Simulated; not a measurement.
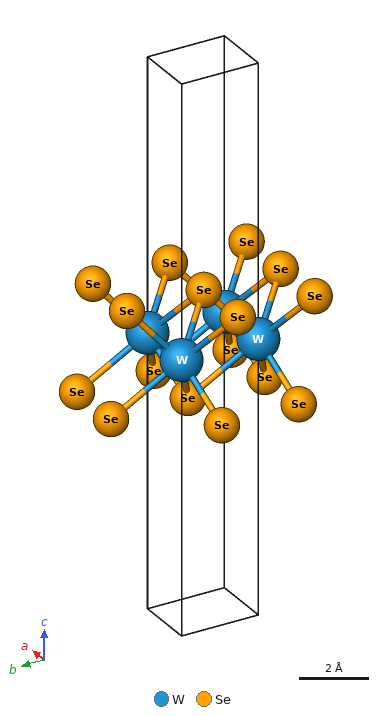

Crystal structure, ball-and-stick style, seen from a general direction. The simulation cell is outlined; an atom on or near a face, edge or corner is repeated at each equivalent position. Outside the box, the atoms bonded to those within are drawn.

Caption:

Its composition is WSe₂. Cell content: 1 W, 2 Se, that is 1 formula unit. Each W atom is coordinated by six Se in a distorted trigonal prismatic arrangement at about 2.4 to 2.7 Å. Se bonds to three W in a trigonal pyramidal arrangement at about 2.4 to 2.7 Å. Some metal-metal contacts may not be counted. The contacts within bonding distance build WSe2 layers parallel to (001).

It goes back to a structure listed in the Materials Project. The cell was then strained or its atoms displaced on purpose. It went into a calculation with the program.

At this level of theory the run's own cell isn't at rest (forces up to 2.6 eV/Å), so its distances can differ from those at equilibrium, the more so the softer the solid.

Run time: the PBEsol single point behind this (3 atoms in its input) needed 31 s (wall time) on 2 threads of Intel Xeon Platinum 8175M (Skylake/Cascade Lake), with a peak memory of 0.8 GiB. The host was shared with other jobs. The program was a development build.
